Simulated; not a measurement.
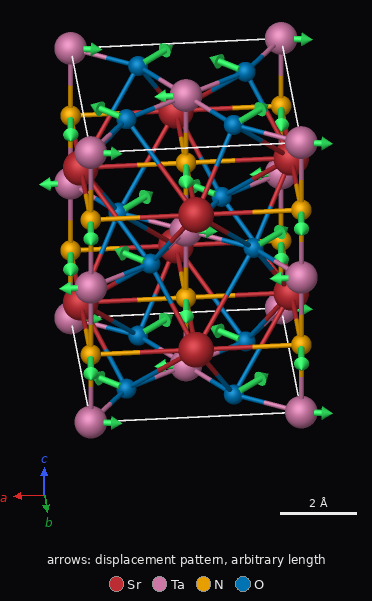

Phonons of crystalline SrTaNO2, space group I4/mcm (No. 140), at the zone centre. The optical levels lie at 205i, 83i (×2), 132 (×2), 137 (×2), 158, 165 (×2), 182, 209 (×2), 243, 244, 268 (×2), 322, 415, 463 (×2), 545, 557 (×2), 567, 588, 901 cm⁻¹. One mode is drawn. The green arrows are the displacements of the atoms (eigenvector over the root of the mass), of arbitrary overall length and sign. A ball-and-stick model of the conventional cell (2 times the calculation's cell), seen from a free direction. Lengths and directions refer to the drawn axes.

Theory: DFT PBEsol, scalar-relativistic, plane waves, PAW. Set-up: plane-wave cutoff 420 eV; k-point mesh 8 × 8 × 8; occupations gaussian; smearing width 0.05 eV; no spin polarisation.

Frequencies are those without the non-analytic (LO–TO) term.

Question: To which level does it belong?

Answer: The level at 209 cm⁻¹. This is the E_u mode (doubly degenerate; one member of the set is drawn), optical level 8 of 19, counted from below (2 lower levels are imaginary, so the structure is unstable), infrared-active by symmetry. The Sr atoms hardly move; the kinetic energy is shared as Ta 43 %, O 39 %, N 18 %.

Cost: the PBEsol phonon run behind this needed 5.5 min of wall time on 2 threads of Arm Neoverse V2, with a peak memory of 0.98 GiB. Launch command: `dft run input.yaml --threads 2 --pin off --max-ram 5120MiB --backend cpu --events-out ev --progress --plain --runs-dir out`. The host was shared with other jobs. The program was a development build.
